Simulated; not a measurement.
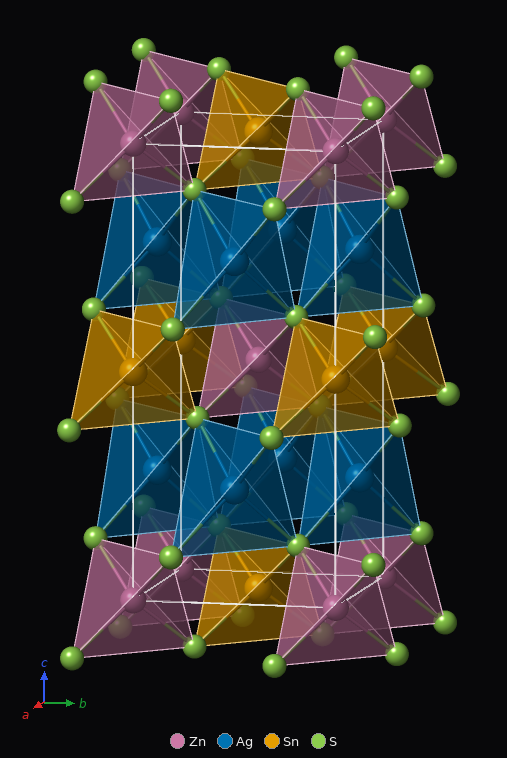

Structure drawing (polyhedral), viewed slightly off an axis. The conventional unit cell is outlined; an atom on or near a face, edge or corner is repeated at each equivalent position. Some atoms of the next cells are drawn as well.

ZnAg$_{2}$SnS$_{4}$, space group I-42m (No. 121), a = 5.484 Å, b = 5.484 Å, c = 12.188 Å, α = 90.00°, β = 90.00°, γ = 90.00°. The cell started as a structure listed in the Materials Project. Earlier steps of the study, as a rule a relaxation of our own, may have changed the cell and positions, so they can lie some per cent off the listed ones. It was the input of a calculation with the program.

This one geometry was computed with an electronic-structure code (DFT, plane waves, PAW) at five levels of theory: PBE0, PBE, PBE with spin-orbit coupling, r2SCAN and HSE06. It was relaxed beforehand with r2SCAN.

Q: Which level gives the highest pressure at this volume, and what does that say about its equilibrium volume?

A: Highest: PBE (1.8 GPa) and PBE with spin-orbit coupling (1.8 GPa), which points to the largest equilibrium volume. Lowest, with the smallest volume: PBE0 (0.4 GPa) and r2SCAN (0.0 GPa). Levels within 0.5 GPa of each other can't be told apart.

Q: How does the band gap change with the level of theory?

A: PBE with spin-orbit coupling: a gap of 0.28 eV, direct; PBE: a gap of 0.30 eV, direct; r2SCAN: a gap of 0.67 eV, direct; HSE06: a gap of 1.34 eV, direct; PBE0: a gap of 1.99 eV, direct.

Q: Collect the results in a table.

A:
| level | cutoff (eV) | k-mesh of the run's cell | gap (eV) | pressure (GPa) |
| --- | --- | --- | --- | --- |
| PBE0 | 420 | 4×4×4 | 1.99 | 0.4 |
| PBE | 420 | 6×6×6 | 0.30 | 1.8 |
| PBE with spin-orbit coupling | 420 | 6×6×6 | 0.28 | 1.8 |
| r2SCAN | 500 | 6×6×6 | 0.67 | 0.0 |
| HSE06 | 420 | 4×4×4 | 1.34 | 0.6 |

Gaps are taken on the k-mesh or band path of each run.

Time and hardware: 5 timed runs behind this (inputs of 8 atoms) took 21 s to 4 min of wall time each (median 1.7 min), on 4 threads of Arm Neoverse V1. Among them: PBE band structure, 21 s; r2SCAN single point, 22 s; HSE06 single point, 3.7 min; PBE0 single point, 4 min. Launch command: `dft run input.yaml --threads 4 --pin off --max-ram 5529MiB --backend cpu --events-out ev --progress --plain --runs-dir out`. Each time covers all that its run computed. The hosts were shared with other jobs. The program was a development build.
